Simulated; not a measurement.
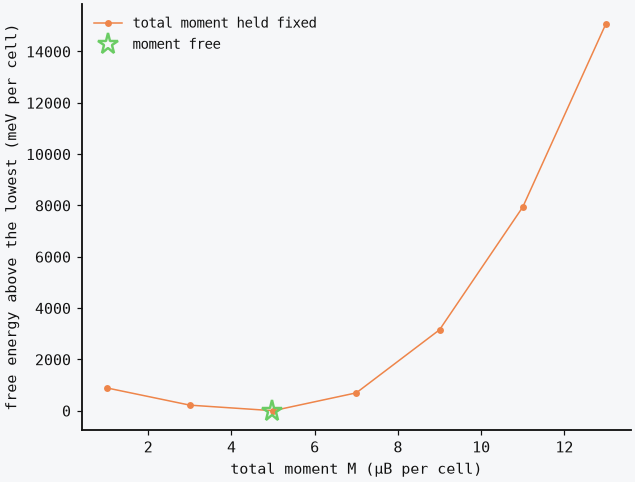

Fixed-spin-moment scan.
The run: MnNi$_{3}$ (Pm-3m, 4 atoms in the cell), by the program, DFT, PBE, PAW, plane waves, scalar-relativistic; cutoff 420 eV, 7×7×7 k-mesh, Gaussian smearing of 0.05 eV, collinear spins.

Which total moment is preferred in this cell?

Among the held moments the energy is lowest at M = 5 μB. The best free run ends at M = 5.0 μB, at or below every held value. Antiparallel orders weren't tried, and these are the states found from these starts; lower ones may exist.

Time and hardware: 9 timed runs behind this (inputs of 4 atoms) took 4.8 to 6.9 s of wall time each (median 5.2 s), on 2 threads of AMD EPYC (Zen 3). The hosts were shared, and the program was a development build.
